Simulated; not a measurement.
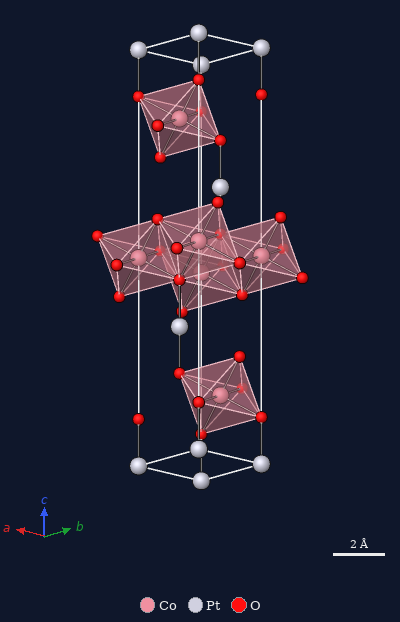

The structure as given in the input (polyhedral view of the cell 3 times as large as that of the calculation, set on its symmetry axes, seen at an oblique angle; polyhedra are completed across the faces of the cell). An atom can appear more than once, as a periodic image.

**Mending a single-point calculation on CoPtO2**

System: CoPtO2 (R-3m, 4 atoms in the cell, total charge +4).
Method of run A: DFT, PBE, plane waves, PAW, no spin polarisation.

The structure derives from a Materials Project entry. Some settings of this run were made unusual or wrong on purpose. Text and figures count atoms from 1; the logs count them from 0 in places.

### Input file, run A
```yaml
crystal:
  lattice:
    - [1.4059840539, 0.811745272, 6.1399172004]
    - [-1.4059840539, 0.811745272, 6.1399172004]
    - [0.0, -1.623490544, 6.1399172004]
  atoms:
    - { symbol: Co, position: [0.5, 0.5, 0.5] }
    - { symbol: Pt, position: [0.0, 0.0, 0.0] }
    - { symbol: O, position: [0.8876528272, 0.8876528272, 0.8876528272] }
    - { symbol: O, position: [0.1123471728, 0.1123471728, 0.1123471728] }
basis:
  ecutwfc: 420
kpoints:
  mp_grid: { grid: [18, 18, 18] }
hamiltonian:
  xc: pbe
scf:
  occupations: { method: gaussian, width: 0.15 }
  max_iter: 80
output:
  forces: true
  eigenvalues: true
  stress: true
total_charge: 4
```

Launched with:
```bash
dft run input.yaml --threads 2 --pin off --max-ram 5120MiB --backend cpu --events-out ev --progress --plain --runs-dir out
```

Hardware: 2 threads of Intel Xeon @ 2.50GHz (Skylake/Cascade Lake), 189 GiB of memory available, shared host.

### Output, shortened to warnings, some set-up lines, iterations and results (run A)
```
Basis set: ecut = 420 eV, 843 PW (Γ), FFT grids on a1−a3, a2−a3, a3, exchange–correlation on 40×40×90 points (8 copies of the dense FFT grid, shifted against one another)
Symmetry: 12 space group operations
k-points: 580 of 5832
Initial density: superposition of atomic densities (neutral atoms scaled as one to the charged cell's electrons: chi_scale 0, normalization atom), corrected by the library's trained network
[...]
SCF iter   1: F=—  HF=-18904.113040 eV  |F-HF|=—  |Δ(HF+E_count)|=         —  Δρ=9.91e-1  dr2=5.51e2  ethr=1.77e-3  ⟨swp⟩=5.1  Hψ=67177  notcnv=0
SCF iter   2: F=—  HF=-18873.215243 eV  |F-HF|=—  |Δ(HF+E_count)|=    3.09e1  Δρ=1.10e0  dr2=4.30e2  ethr=1.77e-3  ⟨swp⟩=7.2  Hψ=65046  notcnv=0  defer=54
SCF iter   3: F=—  HF=-18842.419792 eV  |F-HF|=—  |Δ(HF+E_count)|=    3.08e1  Δρ=2.35e-1  dr2=3.58e1  ethr=1.77e-3  ⟨swp⟩=4.2  Hψ=47219  notcnv=0
SCF iter   4: F=—  HF=-18839.097768 eV  |F-HF|=—  |Δ(HF+E_count)|=    3.32e0  Δρ=1.79e-1  dr2=9.00e0  ethr=1.77e-3  ⟨swp⟩=2.4  Hψ=31106  notcnv=0
SCF iter   5: F=—  HF=-18839.786777 eV  |F-HF|=—  |Δ(HF+E_count)|=   6.89e-1  Δρ=2.51e-1  dr2=4.29e1  ethr=1.77e-3  ⟨swp⟩=3.5  Hψ=40854  notcnv=0  recentre
[... 9 lines ...]
SCF iter  15: F=—  HF=-18838.502559 eV  |F-HF|=—  |Δ(HF+E_count)|=   4.43e-5  Δρ=3.46e-4  dr2=4.98e-5  ethr=3.76e-7  ⟨swp⟩=2.3  Hψ=20692  notcnv=0
SCF iter  16: F=—  HF=-18838.502479 eV  |F-HF|=—  |Δ(HF+E_count)|=   8.02e-5  Δρ=8.11e-5  dr2=2.61e-6  ethr=1.16e-7  ⟨swp⟩=1.0  Hψ=15080  notcnv=0
SCF iter  17: F=—  HF=-18838.502479 eV  |F-HF|=—  |Δ(HF+E_count)|=   9.46e-8  Δρ=1.70e-5  dr2=1.25e-7  ethr=6.07e-9  ⟨swp⟩=1.5  Hψ=16885  notcnv=0
SCF iter  18: F=-18838.502479 eV  HF=-18838.502479 eV  |F-HF|=1.93e-9  |Δ(HF+E_count)|=   1.65e-8  Δρ=4.08e-6  dr2=5.67e-9  ethr=2.33e-10  ⟨swp⟩=4.7  Hψ=56107  notcnv=0
SCF 1 converged in 18 iterations: F = -18838.502479 eV  dr2 = 5.67e-9
SCF converged after 18 iterations
Free energy (F): -18838.502479 eV
Harris-Foulkes:  -18838.502479 eV  (|F-HF|=1.93e-9)
Internal energy: -18838.431716 eV  (E = F + TS)
E sigma→0 (E₀):  -18838.467097 eV
Entropy (-TS):   -0.070763 eV (-17.691 meV/atom)
Fermi energy:    12.598398 eV
--- Per-component energies (eV) ---
  E_band       = -635.322582
  E_kinetic    = 1329.689723
  E_local      = -5638.527236  (includes V_loc(G=0)·N_el)
  E_nonlocal   = 692.631415
  E_hartree    = 2193.941862
  E_xc         = -520.147112
  E_vxc        = -632.978901  (∫ρ·V_xc dr)
  E_paw        = -11238.779460  (= ΣΔE_a)
  E_vpaw       = -774.022033  (= ΣTr[D̂ρ^β])
  E_aug_tail   = 0.004496  (compensation charges beyond the density's cutoff)
  E_ewald      = -5657.245402
  E_smearing   = -0.070763  (= −TS)
  E_closure    = -0.000000  (closes the sum)
  E_deformation_potential = 89.777045  (in the stress; not in F)
  Σ components = -18838.502479   (vs F -18838.502479, Δ=0.00e0)
--- Forces (eV/Å), atoms counted from 1 ---
  atom   1  Co    -0.00000000     0.00000000     0.00000000
  atom   2  Pt     0.00000000     0.00000000     0.00000000
  atom   3  O      0.00000000     0.00000000     2.28840832
  atom   4  O      0.00000000     0.00000000    -2.28840832
  max |Σ_I F_I| component: 4.93e-31 eV/Å
--- Stress (GPa, compression-positive) ---
        8.216560       0.000000       0.000000
        0.000000       8.216560       0.000000
       -0.000000       0.000000     -26.829491
  P = ⅓ Tr σ = -3.4655 GPa (-34.655 kbar)
```

What went wrong, and how is the input to be mended?

Answer. A setting was made wrong on purpose: a charge that the system can't hold (`total_charge`). So large a charge makes the cell unphysical, and its energy depends on the uniform background. The program still converged; that alone doesn't make its numbers results for the intended system. The cell is charged and computed with a neutralising background, so its energy and pressure depend on the cell and aren't those of a real crystal.

A run of the same system that converges differs from this input as follows (lines with − go, lines with + come):
```diff
-  max_iter: 80
-total_charge: 4
```

### Output, shortened to warnings, some set-up lines, iterations and results (run B)
```
Basis set: ecut = 420 eV, 843 PW (Γ), FFT grids on a1−a3, a2−a3, a3, exchange–correlation on 40×40×90 points (8 copies of the dense FFT grid, shifted against one another)
Symmetry: 12 space group operations
k-points: 580 of 5832
Initial density: superposition of atomic densities (neutral atoms: chi_scale 0, normalization atom), corrected by the library's trained network
[...]
SCF iter   1: F=—  HF=-18782.379397 eV  |F-HF|=—  |Δ(HF+E_count)|=         —  Δρ=6.07e-3  dr2=1.46e-2  ethr=1.77e-3  ⟨swp⟩=5.6  Hψ=64988  notcnv=0
SCF iter   2: F=—  HF=-18782.379215 eV  |F-HF|=—  |Δ(HF+E_count)|=   1.81e-4  Δρ=3.07e-3  dr2=5.39e-3  ethr=3.11e-5  ⟨swp⟩=1.6  Hψ=23701  notcnv=0
SCF iter   3: F=—  HF=-18782.378882 eV  |F-HF|=—  |Δ(HF+E_count)|=   3.34e-4  Δρ=5.78e-4  dr2=6.02e-4  ethr=1.15e-5  ⟨swp⟩=1.0  Hψ=16392  notcnv=0
SCF iter   4: F=—  HF=-18782.378845 eV  |F-HF|=—  |Δ(HF+E_count)|=   3.66e-5  Δρ=3.92e-4  dr2=6.64e-5  ethr=1.28e-6  ⟨swp⟩=1.0  Hψ=16393  notcnv=0
SCF iter   5: F=—  HF=-18782.378759 eV  |F-HF|=—  |Δ(HF+E_count)|=   8.62e-5  Δρ=9.06e-5  dr2=9.31e-6  ethr=1.41e-7  ⟨swp⟩=2.0  Hψ=23973  notcnv=0
SCF iter   6: F=—  HF=-18782.378759 eV  |F-HF|=—  |Δ(HF+E_count)|=   2.53e-7  Δρ=4.61e-5  dr2=1.54e-6  ethr=1.98e-8  ⟨swp⟩=2.0  Hψ=29282  notcnv=0
SCF iter   7: F=-18782.378759 eV  HF=-18782.378759 eV  |F-HF|=5.62e-9  |Δ(HF+E_count)|=   6.37e-8  Δρ=8.56e-6  dr2=2.29e-8  ethr=2.13e-10  ⟨swp⟩=6.1  Hψ=70313  notcnv=0
SCF 1 converged in 7 iterations: F = -18782.378759 eV  dr2 = 2.29e-8
SCF converged after 7 iterations
Free energy (F): -18782.378759 eV
Harris-Foulkes:  -18782.378759 eV  (|F-HF|=5.62e-9)
Internal energy: -18782.366830 eV  (E = F + TS)
E sigma→0 (E₀):  -18782.372794 eV
Entropy (-TS):   -0.011929 eV (-2.982 meV/atom)
Fermi energy:    16.000692 eV
--- Per-component energies (eV) ---
  E_band       = -496.083750
  E_kinetic    = 1435.483662
  E_local      = -5780.475169  (includes V_loc(G=0)·N_el)
  E_nonlocal   = 751.542385
  E_hartree    = 2316.500901
  E_xc         = -565.693168
  E_vxc        = -692.956506  (∫ρ·V_xc dr)
  E_paw        = -11282.485015  (= ΣΔE_a)
  E_vpaw       = -842.693126  (= ΣTr[D̂ρ^β])
  E_aug_tail   = 0.004977  (compensation charges beyond the density's cutoff)
  E_ewald      = -5657.245402
  E_smearing   = -0.011929  (= −TS)
  E_closure    = -0.000000  (closes the sum)
  Σ components = -18782.378759   (vs F -18782.378759, Δ=0.00e0)
--- Forces (eV/Å), atoms counted from 1 ---
  atom   1  Co     0.00000000     0.00000000    -0.00000000
  atom   2  Pt     0.00000000     0.00000000    -0.00000000
  atom   3  O      0.00000000    -0.00000000     0.36341872
  atom   4  O      0.00000000     0.00000000    -0.36341872
  max |Σ_I F_I| component: 2.37e-30 eV/Å
--- Stress (GPa, compression-positive) ---
        4.238210       0.000000       0.000000
        0.000000       4.238210      -0.000000
       -0.000000      -0.000000     -12.402142
  P = ⅓ Tr σ = -1.3086 GPa (-13.086 kbar)
```

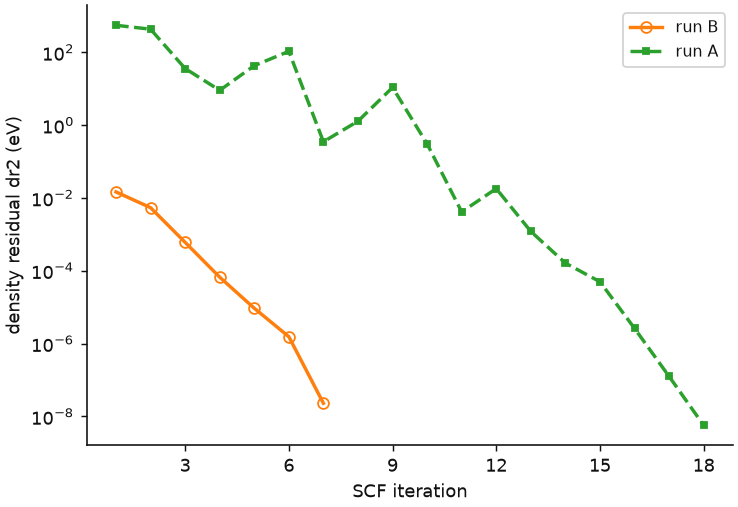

Convergence of the two runs: density residual dr2 against the SCF iteration. Run B takes 7 iterations in all, and run A takes 18.

### The two runs side by side

| quantity | run A | run B |
| --- | --- | --- |
| outcome | converged | converged |
| free energy per atom (eV) | −4709.6256 | −4695.5947 |
| energy per atom, smearing taken to zero (eV) | −4709.6168 | −4695.5932 |
| gap on the mesh (eV) | 0.00 | 0.00 |
| pressure (GPa) | −3.47 | −1.31 |
| largest force (eV/Å) | 2.288 | 0.363 |
| SCF iterations | 18 | 7 |
| irreducible k-points | 580 | 580 |
| plane waves at Γ | 843 | 843 |
| wall time (shared host) | 72 s | 39 s |

The total energies belong to different systems, so their difference says nothing on which is more stable or more accurate. The pressure goes from −3.47 to −1.31 GPa. The largest force goes from 2.288 to 0.363 eV/Å. A charged cell is computed with a uniform neutralising background, so its energy and pressure depend on the cell and aren't those of a real crystal. The SCF takes 7 iterations against 18. On the same kind of shared host run B took about 0.55 times as long.

Notes on run B: The run has no spin polarisation, so a magnetic state may lie lower. Spin–orbit coupling is left out, which matters for Pt.
